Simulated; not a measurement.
# Geometry relaxation, with input and output: Al$_{18}$H$_{2}$O (part 4 of 4)

Continued. System: Al$_{18}$H$_{2}$O (slab, 42 atoms in the cell). Method: DFT PBE+D3(BJ), scalar-relativistic, plane waves, PAW, no spin polarisation; cutoff 420 eV, 3×3×1 k-mesh, Gaussian smearing of 0.1 eV. The structure derives from an entry of the Crystallography Open Database. The input holds or restrains some coordinates. It belongs to a series of runs on one base structure; here: 2 H2O a cell, tilted, over a top Al site.

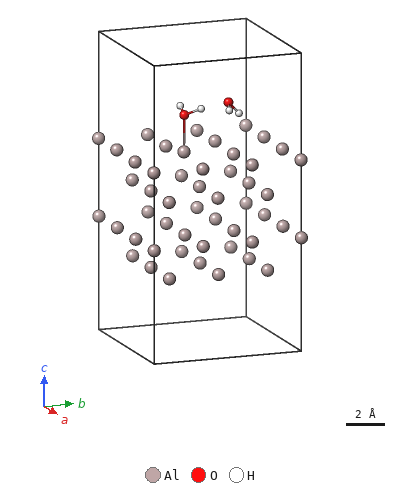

Figure 1. The geometry at step 31 of the log (ball-and-stick view of the cell of the calculation, with the vacuum cut short, seen slightly off an axis).

### Trajectory as extended XYZ, continued
```
42
Lattice="8.4486 0.0000 0.0000 0.0000 8.4486 0.0000 0.0000 0.0000 25.4237" Properties=species:S:1:pos:R:3:forces:R:3 step=25 energy=-20550.04673
Al    1.4081    1.4081    8.0000   -0.0028   0.0033  -0.4207
Al    1.4081    4.2243    8.0000   -0.0035  -0.0048  -0.4299
Al    1.4081    7.0405    8.0000   -0.0039  -0.0179  -0.4225
Al    4.2243    1.4081    8.0000   -0.0173  -0.0139  -0.4458
Al    4.2243    4.2243    8.0000   -0.0193   0.0006  -0.4286
Al    4.2243    7.0405    8.0000   -0.0027   0.0009  -0.4342
Al    7.0405    1.4081    8.0000    0.0120  -0.0179  -0.4436
Al    7.0405    4.2243    8.0000    0.0122   0.0054  -0.4332
Al    7.0405    7.0405    8.0000   -0.0040  -0.0037  -0.4394
Al    2.8162    2.8162    9.9914   -0.0081   0.0143   0.4252
Al    2.8162    5.6324    9.9914    0.0342  -0.0007   0.4669
Al    2.8162    0.0000    9.9914   -0.0012   0.0419   0.4266
Al    5.6324    2.8162    9.9914    0.0081   0.0233   0.4550
Al    5.6324    5.6324    9.9914    0.0085   0.0138   0.4230
Al    5.6324    0.0000    9.9914    0.0102   0.0016   0.4098
Al    0.0000    2.8162    9.9914    0.0263   0.0103   0.4244
Al    0.0000    5.6324    9.9914   -0.0128  -0.0084   0.4771
Al    0.0000    0.0000    9.9914    0.0203   0.0521   0.4419
Al    4.2814    4.2778   12.2296   -0.0014  -0.0018  -0.0047
Al    4.2523    7.1201   12.1758   -0.0057   0.0050  -0.0046
Al    4.2743    1.4904   12.2085    0.0011   0.0014   0.0046
Al    7.0712    4.2840   12.2269   -0.0026   0.0007  -0.0028
Al    7.0794    7.1299   12.1763   -0.0003   0.0032  -0.0026
Al    7.0724    1.5024   12.2241   -0.0066  -0.0011  -0.0014
Al    1.4547    4.2854   12.1967    0.0005   0.0004  -0.0040
Al    1.4475    7.1106   12.1948   -0.0030  -0.0031  -0.0009
Al    1.4458    1.4710   12.1960    0.0010  -0.0034  -0.0034
Al    5.6612    5.8077   14.1855   -0.0047  -0.0224  -0.0074
Al    5.6684    0.1683   14.2881    0.0040  -0.0180  -0.0102
Al    5.7338    2.9812   14.6352   -0.0125  -0.0069  -0.0351
Al    0.0412    5.7053   14.2656    0.0066   0.0036  -0.0120
Al    0.0409    0.0678   14.3022   -0.0022   0.0047  -0.0051
Al    0.0733    2.8865   14.2731   -0.0049   0.0031  -0.0055
Al    2.8572    5.6942   14.3049   -0.0010  -0.0001  -0.0045
Al    2.8526    0.0565   14.2936    0.0024   0.0037  -0.0028
Al    2.9010    2.8729   14.2696   -0.0133   0.0058  -0.0025
O    -1.6097   -2.9624   17.4500    0.1128  -0.1514   0.2275
H    -0.6408   -3.0676   17.4941   -0.0838   0.0095  -0.0244
H    -1.7367   -2.3888   16.6632   -0.0131   0.1160  -0.1618
O     5.7107    3.2393   16.6437   -0.0035  -0.0720   0.0105
H     6.1673    4.0878   16.9725    0.0691   0.0689   0.0027
H     4.7914    3.2879   16.9620   -0.0949  -0.0457  -0.0011
42
Lattice="8.4486 0.0000 0.0000 0.0000 8.4486 0.0000 0.0000 0.0000 25.4237" Properties=species:S:1:pos:R:3:forces:R:3 step=28 energy=-20550.07347
Al    1.4081    1.4081    8.0000   -0.0010  -0.0025  -0.4265
Al    1.4081    4.2243    8.0000   -0.0014  -0.0019  -0.4278
Al    1.4081    7.0405    8.0000    0.0026  -0.0107  -0.4203
Al    4.2243    1.4081    8.0000   -0.0184  -0.0149  -0.4470
Al    4.2243    4.2243    8.0000   -0.0175   0.0055  -0.4366
Al    4.2243    7.0405    8.0000   -0.0040  -0.0007  -0.4355
Al    7.0405    1.4081    8.0000    0.0155  -0.0176  -0.4518
Al    7.0405    4.2243    8.0000    0.0134   0.0095  -0.4402
Al    7.0405    7.0405    8.0000   -0.0026  -0.0048  -0.4341
Al    2.8162    2.8162    9.9914   -0.0150   0.0066   0.4252
Al    2.8162    5.6324    9.9914    0.0194  -0.0038   0.4562
Al    2.8162    0.0000    9.9914    0.0067   0.0357   0.4423
Al    5.6324    2.8162    9.9914   -0.0041   0.0114   0.4571
Al    5.6324    5.6324    9.9914    0.0013   0.0307   0.4227
Al    5.6324    0.0000    9.9914   -0.0009  -0.0099   0.4146
Al    0.0000    2.8162    9.9914    0.0302   0.0060   0.4169
Al    0.0000    5.6324    9.9914   -0.0143  -0.0048   0.4592
Al    0.0000    0.0000    9.9914    0.0030   0.0327   0.4406
Al    4.2464    4.2549   12.2208   -0.0025  -0.0039   0.0014
Al    4.2326    7.0928   12.1823   -0.0041  -0.0050  -0.0012
Al    4.2483    1.4686   12.2247   -0.0041  -0.0061  -0.0012
Al    7.0427    4.2606   12.2145   -0.0029  -0.0037   0.0018
Al    7.0557    7.0970   12.1799   -0.0007  -0.0042  -0.0012
Al    7.0432    1.4702   12.2169   -0.0014  -0.0052   0.0009
Al    1.4220    4.2741   12.1902   -0.0031  -0.0047   0.0023
Al    1.4240    7.0951   12.1950   -0.0021  -0.0059   0.0030
Al    1.4183    1.4561   12.1917   -0.0025  -0.0050   0.0014
Al    5.6406    5.7003   14.2110   -0.0044  -0.0015  -0.0057
Al    5.6516    0.0511   14.2660   -0.0026  -0.0034   0.0000
Al    5.6463    2.8548   14.5813   -0.0006   0.0023   0.0074
Al    0.0196    5.6994   14.2751    0.0011  -0.0011  -0.0131
Al    0.0188    0.0633   14.2995   -0.0027  -0.0036  -0.0020
Al    0.0006    2.8802   14.2675    0.0004  -0.0041  -0.0033
Al    2.8316    5.6852   14.3043   -0.0007  -0.0018  -0.0025
Al    2.8322    0.0498   14.2993   -0.0001  -0.0011  -0.0023
Al    2.8120    2.8697   14.2581    0.0029  -0.0030  -0.0011
O    -1.6078   -3.4075   17.5019    0.0507  -0.0280   0.0058
H    -0.6587   -3.6049   17.3859   -0.0475   0.0170  -0.0034
H    -1.7853   -2.7765   16.7656    0.0153  -0.0018  -0.0033
O     5.5800    2.9193   16.5992    0.0254   0.0031  -0.0067
H     6.0505    3.7345   16.9983   -0.0003   0.0056   0.0042
H     4.6538    2.9322   16.9039   -0.0262  -0.0010   0.0040
42
Lattice="8.4486 0.0000 0.0000 0.0000 8.4486 0.0000 0.0000 0.0000 25.4237" Properties=species:S:1:pos:R:3:forces:R:3 step=31 energy=-20550.07801
Al    1.4081    1.4081    8.0000    0.0029   0.0006  -0.4307
Al    1.4081    4.2243    8.0000    0.0020   0.0028  -0.4265
Al    1.4081    7.0405    8.0000    0.0076   0.0005  -0.4241
Al    4.2243    1.4081    8.0000   -0.0169  -0.0108  -0.4478
Al    4.2243    4.2243    8.0000   -0.0150   0.0116  -0.4388
Al    4.2243    7.0405    8.0000   -0.0032   0.0053  -0.4384
Al    7.0405    1.4081    8.0000    0.0179  -0.0122  -0.4523
Al    7.0405    4.2243    8.0000    0.0149   0.0148  -0.4436
Al    7.0405    7.0405    8.0000    0.0006   0.0009  -0.4351
Al    2.8162    2.8162    9.9914   -0.0221  -0.0044   0.4233
Al    2.8162    5.6324    9.9914    0.0075  -0.0241   0.4521
Al    2.8162    0.0000    9.9914    0.0076   0.0182   0.4447
Al    5.6324    2.8162    9.9914   -0.0127  -0.0046   0.4546
Al    5.6324    5.6324    9.9914   -0.0063   0.0174   0.4189
Al    5.6324    0.0000    9.9914   -0.0077  -0.0263   0.4086
Al    0.0000    2.8162    9.9914    0.0227  -0.0061   0.4161
Al    0.0000    5.6324    9.9914   -0.0172  -0.0195   0.4520
Al    0.0000    0.0000    9.9914   -0.0139   0.0129   0.4412
Al    4.2166    4.1898   12.2230    0.0068  -0.0069  -0.0103
Al    4.2038    7.0247   12.1843   -0.0034   0.0051  -0.0256
Al    4.2155    1.4005   12.2214    0.0042   0.0082  -0.0078
Al    7.0117    4.1960   12.2141   -0.0049  -0.0043  -0.0111
Al    7.0234    7.0314   12.1787    0.0042   0.0049  -0.0254
Al    7.0092    1.4030   12.2144   -0.0015   0.0053  -0.0101
Al    1.3936    4.2089   12.1877    0.0019   0.0018  -0.0230
Al    1.3944    7.0306   12.1918    0.0021   0.0010  -0.0236
Al    1.3862    1.3914   12.1910    0.0026   0.0005  -0.0213
Al    5.6113    5.6244   14.2206   -0.0016  -0.0154   0.0252
Al    5.6127   -0.0290   14.2568    0.0007   0.0123   0.0220
Al    5.6098    2.7741   14.5815    0.0034  -0.0001   0.0049
Al   -0.0106    5.6278   14.2555   -0.0006  -0.0029   0.0189
Al   -0.0199   -0.0123   14.2917   -0.0027   0.0040   0.0223
Al   -0.0317    2.8033   14.2556   -0.0137   0.0009   0.0247
Al    2.7983    5.6125   14.2967    0.0068  -0.0042   0.0258
Al    2.7935   -0.0245   14.2917    0.0059   0.0055   0.0228
Al    2.7762    2.7955   14.2520    0.0171   0.0000   0.0259
O    -1.3932   -3.6639   17.4767    0.1087  -0.0939  -0.0014
H    -0.4843   -3.9557   17.2578   -0.1368   0.0517   0.0191
H    -1.5710   -2.9954   16.7763    0.0159   0.0135  -0.0235
O     5.5418    2.8189   16.5990   -0.0187   0.0407   0.0085
H     6.1008    3.5751   17.0047   -0.0427  -0.0187  -0.0159
H     4.6158    2.9293   16.8907    0.0771   0.0143   0.0041
42
Lattice="8.4486 0.0000 0.0000 0.0000 8.4486 0.0000 0.0000 0.0000 25.4237" Properties=species:S:1:pos:R:3:forces:R:3 step=35 energy=-20550.08076
Al    1.4081    1.4081    8.0000    0.0016   0.0006  -0.4284
Al    1.4081    4.2243    8.0000    0.0012   0.0024  -0.4247
Al    1.4081    7.0405    8.0000    0.0056  -0.0019  -0.4209
Al    4.2243    1.4081    8.0000   -0.0182  -0.0123  -0.4474
Al    4.2243    4.2243    8.0000   -0.0174   0.0105  -0.4367
Al    4.2243    7.0405    8.0000   -0.0048   0.0056  -0.4360
Al    7.0405    1.4081    8.0000    0.0174  -0.0135  -0.4518
Al    7.0405    4.2243    8.0000    0.0149   0.0144  -0.4417
Al    7.0405    7.0405    8.0000    0.0006   0.0005  -0.4346
Al    2.8162    2.8162    9.9914   -0.0179  -0.0014   0.4275
Al    2.8162    5.6324    9.9914    0.0135  -0.0216   0.4554
Al    2.8162    0.0000    9.9914    0.0108   0.0208   0.4440
Al    5.6324    2.8162    9.9914   -0.0104  -0.0018   0.4578
Al    5.6324    5.6324    9.9914   -0.0051   0.0175   0.4223
Al    5.6324    0.0000    9.9914   -0.0071  -0.0228   0.4098
Al    0.0000    2.8162    9.9914    0.0254  -0.0039   0.4205
Al    0.0000    5.6324    9.9914   -0.0153  -0.0189   0.4550
Al    0.0000    0.0000    9.9914   -0.0081   0.0178   0.4424
Al    4.2307    4.2000   12.2269   -0.0009   0.0042   0.0023
Al    4.2156    7.0365   12.1829    0.0020  -0.0001   0.0069
Al    4.2281    1.4125   12.2228   -0.0002  -0.0015   0.0012
Al    7.0228    4.2061   12.2155    0.0025   0.0028   0.0030
Al    7.0358    7.0435   12.1759   -0.0004  -0.0004   0.0077
Al    7.0218    1.4145   12.2142    0.0017   0.0001   0.0017
Al    1.4075    4.2172   12.1872    0.0005   0.0012   0.0063
Al    1.4081    7.0403   12.1911    0.0003   0.0008   0.0058
Al    1.3991    1.4008   12.1912    0.0006   0.0015   0.0053
Al    5.6286    5.6438   14.2284    0.0040   0.0043  -0.0047
Al    5.6275   -0.0060   14.2650    0.0005  -0.0050  -0.0080
Al    5.6211    2.7949   14.5834   -0.0004   0.0018   0.0039
Al    0.0061    5.6379   14.2556    0.0001   0.0027  -0.0047
Al   -0.0054   -0.0017   14.2988    0.0015  -0.0002  -0.0064
Al   -0.0215    2.8129   14.2621    0.0052  -0.0003  -0.0089
Al    2.8174    5.6204   14.3070   -0.0016   0.0023  -0.0079
Al    2.8091   -0.0147   14.2995   -0.0012  -0.0009  -0.0066
Al    2.7916    2.8042   14.2617   -0.0052   0.0021  -0.0068
O    -1.2983   -3.6864   17.4745    0.0049   0.0203  -0.0277
H    -0.4041   -4.0215   17.2715   -0.0046  -0.0004   0.0033
H    -1.4292   -3.0108   16.7681    0.0008  -0.0263   0.0225
O     5.5579    2.8725   16.5981   -0.0240   0.0083   0.0114
H     6.1514    3.6058   16.9952    0.0022  -0.0041  -0.0004
H     4.6431    3.0311   16.8997    0.0250  -0.0051  -0.0118
42
Lattice="8.4486 0.0000 0.0000 0.0000 8.4486 0.0000 0.0000 0.0000 25.4237" Properties=species:S:1:pos:R:3:forces:R:3 step=38 energy=-20550.08127
Al    1.4081    1.4081    8.0000    0.0009   0.0004  -0.4288
Al    1.4081    4.2243    8.0000    0.0008   0.0020  -0.4249
Al    1.4081    7.0405    8.0000    0.0046  -0.0026  -0.4214
Al    4.2243    1.4081    8.0000   -0.0186  -0.0127  -0.4481
Al    4.2243    4.2243    8.0000   -0.0183   0.0101  -0.4366
Al    4.2243    7.0405    8.0000   -0.0057   0.0055  -0.4359
Al    7.0405    1.4081    8.0000    0.0169  -0.0136  -0.4525
Al    7.0405    4.2243    8.0000    0.0145   0.0143  -0.4414
Al    7.0405    7.0405    8.0000    0.0006   0.0000  -0.4351
Al    2.8162    2.8162    9.9914   -0.0160   0.0008   0.4278
Al    2.8162    5.6324    9.9914    0.0164  -0.0200   0.4559
Al    2.8162    0.0000    9.9914    0.0135   0.0196   0.4430
Al    5.6324    2.8162    9.9914   -0.0092  -0.0001   0.4577
Al    5.6324    5.6324    9.9914   -0.0044   0.0182   0.4234
Al    5.6324    0.0000    9.9914   -0.0066  -0.0226   0.4081
Al    0.0000    2.8162    9.9914    0.0267  -0.0025   0.4200
Al    0.0000    5.6324    9.9914   -0.0143  -0.0184   0.4556
Al    0.0000    0.0000    9.9914   -0.0062   0.0188   0.4420
Al    4.2381    4.2046   12.2289    0.0002   0.0014  -0.0015
Al    4.2225    7.0395   12.1841    0.0008   0.0007  -0.0007
Al    4.2342    1.4161   12.2221   -0.0001   0.0004  -0.0012
Al    7.0289    4.2100   12.2162    0.0008   0.0012  -0.0012
Al    7.0418    7.0465   12.1765    0.0002   0.0008  -0.0002
Al    7.0277    1.4179   12.2124    0.0006   0.0006  -0.0015
Al    1.4144    4.2214   12.1870    0.0001   0.0006  -0.0006
Al    1.4149    7.0445   12.1907    0.0002   0.0001  -0.0017
Al    1.4055    1.4049   12.1907    0.0006   0.0006  -0.0010
Al    5.6399    5.6501   14.2325    0.0012  -0.0013   0.0009
Al    5.6347   -0.0005   14.2624    0.0001  -0.0033  -0.0012
Al    5.6263    2.7989   14.5843   -0.0019   0.0016   0.0002
Al    0.0156    5.6430   14.2525    0.0000   0.0009   0.0020
Al    0.0019    0.0024   14.2964   -0.0001   0.0008   0.0001
Al   -0.0149    2.8159   14.2575    0.0014   0.0002  -0.0006
Al    2.8268    5.6251   14.3054   -0.0010   0.0011   0.0000
Al    2.8159   -0.0105   14.2971    0.0003   0.0004   0.0003
Al    2.7971    2.8089   14.2607   -0.0013   0.0014  -0.0001
O    -1.2248   -3.7414   17.4705    0.0185   0.0091  -0.0285
H    -0.3412   -4.1044   17.2673   -0.0196   0.0053   0.0067
H    -1.3366   -3.0659   16.7604   -0.0003  -0.0192   0.0193
O     5.5636    2.8777   16.5974   -0.0160   0.0323   0.0308
H     6.1877    3.5869   16.9949   -0.0119  -0.0206  -0.0103
H     4.6565    3.0759   16.8994    0.0315  -0.0123  -0.0188
```

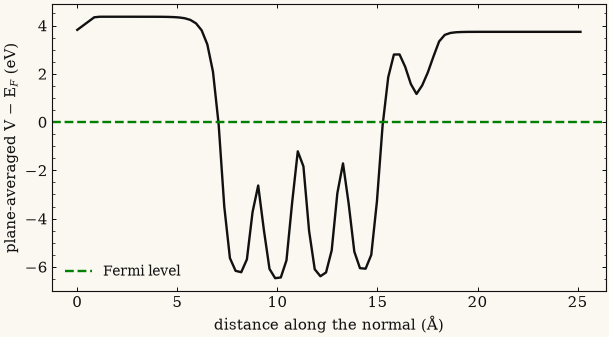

Figure 2. Plane average of the electrostatic potential energy of an electron across the cell, from the Fermi level. The vacuum level lies 3.74 eV above the Fermi level on the upper side and 4.36 eV on the lower.

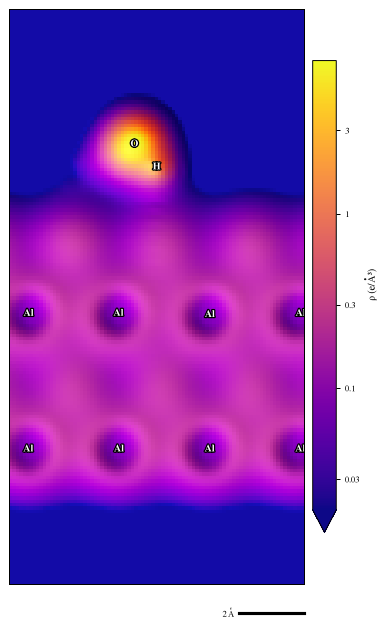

Figure 3. Valence pseudo-density on the (100) plane of the calculation cell, a cut from vacuum to vacuum. The section cuts through Al, O and H sites. O–H (0.99 Å): the density is about 3.7 e/Å³ at the midpoint. The density dies away to nearly zero in the vacuum. In a PAW calculation such maps are meaningful between the atoms, not at the nuclei.

This output came from the following input.

### Input
```yaml
crystal:
  lattice:
    - [8.4486369609, 0.0, 0.0]
    - [0.0, 8.4486369609, 0.0]
    - [0.0, 0.0, 25.4236884869]
  atoms:
    - { symbol: Al, position: [0.1666666667, 0.1666666667, 0.3146671658] }
    - { symbol: Al, position: [0.1666666667, 0.5, 0.3146671658] }
    - { symbol: Al, position: [0.1666666667, 0.8333333333, 0.3146671658] }
    - { symbol: Al, position: [0.5, 0.1666666667, 0.3146671658] }
    - { symbol: Al, position: [0.5, 0.5, 0.3146671658] }
    - { symbol: Al, position: [0.5, 0.8333333333, 0.3146671658] }
    - { symbol: Al, position: [0.8333333333, 0.1666666667, 0.3146671658] }
    - { symbol: Al, position: [0.8333333333, 0.5, 0.3146671658] }
    - { symbol: Al, position: [0.8333333333, 0.8333333333, 0.3146671658] }
    - { symbol: Al, position: [0.3333333333, 0.3333333333, 0.3929942279] }
    - { symbol: Al, position: [0.3333333333, 0.6666666667, 0.3929942279] }
    - { symbol: Al, position: [0.3333333333, 0.0, 0.3929942279] }
    - { symbol: Al, position: [0.6666666667, 0.3333333333, 0.3929942279] }
    - { symbol: Al, position: [0.6666666667, 0.6666666667, 0.3929942279] }
    - { symbol: Al, position: [0.6666666667, 0.0, 0.3929942279] }
    - { symbol: Al, position: [0.0, 0.3333333333, 0.3929942279] }
    - { symbol: Al, position: [0.0, 0.6666666667, 0.3929942279] }
    - { symbol: Al, position: [0.0, 0.0, 0.3929942279] }
    - { symbol: Al, position: [0.5, 0.5, 0.4800754109] }
    - { symbol: Al, position: [0.5, 0.8333333333, 0.4800754109] }
    - { symbol: Al, position: [0.5, 0.1666666667, 0.4800754109] }
    - { symbol: Al, position: [0.8333333333, 0.5, 0.4800754109] }
    - { symbol: Al, position: [0.8333333333, 0.8333333333, 0.4800754109] }
    - { symbol: Al, position: [0.8333333333, 0.1666666667, 0.4800754109] }
    - { symbol: Al, position: [0.1666666667, 0.5, 0.4800754109] }
    - { symbol: Al, position: [0.1666666667, 0.8333333333, 0.4800754109] }
    - { symbol: Al, position: [0.1666666667, 0.1666666667, 0.4800754109] }
    - { symbol: Al, position: [0.6666666667, 0.6666666667, 0.5627008918] }
    - { symbol: Al, position: [0.6666666667, 0.0, 0.5627008918] }
    - { symbol: Al, position: [0.6666666667, 0.3333333333, 0.5627008918] }
    - { symbol: Al, position: [0.0, 0.6666666667, 0.5627008918] }
    - { symbol: Al, position: [0.0, 0.0, 0.5627008918] }
    - { symbol: Al, position: [0.0, 0.3333333333, 0.5627008918] }
    - { symbol: Al, position: [0.3333333333, 0.6666666667, 0.5627008918] }
    - { symbol: Al, position: [0.3333333333, 0.0, 0.5627008918] }
    - { symbol: Al, position: [0.3333333333, 0.3333333333, 0.5627008918] }
    - { symbol: O, position: [0.0229718846, -0.0872133241, 0.6827621489] }
    - { symbol: H, position: [0.0616538136, -0.0334813818, 0.7149053998] }
    - { symbol: H, position: [0.0, 0.0, 0.6578877094] }
    - { symbol: O, position: [0.5762562544, 0.4518455085, 0.6560154398] }
    - { symbol: H, position: [0.5679336167, 0.5175276747, 0.6881586908] }
    - { symbol: H, position: [0.5, 0.5, 0.6311410003] }
basis:
  ecutwfc: 420
kpoints:
  mp_grid: { grid: [3, 3, 1] }
hamiltonian:
  xc: pbe
  dispersion: d3bj
scf:
  occupations: { method: gaussian, width: 0.1 }
output:
  forces: true
  eigenvalues: true
  write_density: true
  write_potential: true
  elf: true
  volumetric_format: npy
relax:
  adjacent_minimum: "off"
  f_tol: 0.04
  max_steps: 100
  constraints:
    - { sites: [0, 1, 2, 3, 4, 5, 6, 7, 8, 9, 10, 11, 12, 13, 14, 15, 16, 17] }
efield:
  axis: 3
  dipole_correction: true
  ramp_width: 0.04
```

Run as:
```bash
dft run input.yaml --threads 4 --pin off --max-ram 10240MiB --backend cpu --events-out ev --progress --plain --runs-dir out
```

### Key numbers

```json
{"quantity": "outcome", "value": "converged under the restraints of the input"}
{"quantity": "electrons treated", "value": "124"}
{"quantity": "free energy", "value": "−20550.0813 eV"}
{"quantity": "work function, top face", "value": "3.74 eV"}
{"quantity": "work function, bottom face", "value": "4.36 eV"}
{"quantity": "Fermi energy", "value": "0.139 eV"}
{"quantity": "gap on the k-point mesh", "value": "none (metallic)"}
{"quantity": "final volume", "value": "1814.73 Å³"}
{"quantity": "work function (upper face)", "value": "3.74 eV"}
{"quantity": "largest force (length of the vector) at the end, held atoms and coordinates included", "value": "0.458 eV/Å"}
{"quantity": "hardware", "value": "4 threads of Intel Xeon (Granite Rapids), 192 GiB of memory available, shared host"}
{"quantity": "wall time", "value": "12 min (CPU time 46 min)"}
{"quantity": "peak memory", "value": "3.9 GiB"}
```

Warnings of the run: the exchange-correlation potential is rough where the density is thin.
